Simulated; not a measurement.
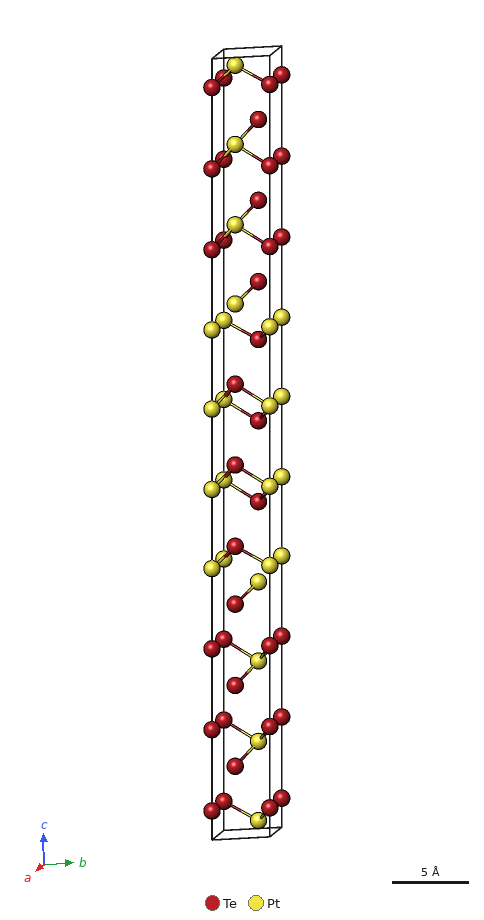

A ball-and-stick rendering, viewed slightly off an axis. The drawn cell (a repeat of the simulation cell) is outlined; an atom on or near a face, edge or corner is repeated at each equivalent position.

Bonding distances used: Pt–Te up to 3.41 Å (cut-off distances).

The composition is Te₃Pt₂.

Q: What lies around Te?

A: Each Te has three Pt in a trigonal pyramidal arrangement at about 2.6 to 2.7 Å.

Q: What is the topology of the bonding, in broad terms?

A: The contacts within bonding distance build TePt and Te2Pt layers parallel to (001).

The structure comes from a structure listed in the Materials Project. Relaxation method: DFT PBE, scalar-relativistic, plane waves, PAW.

The PBE cell relaxation behind this (10 atoms in its input) took 9.2 min on 4 threads of Arm Neoverse N1, with a peak memory of 1.8 GiB. The host was shared, and the program was a development build.
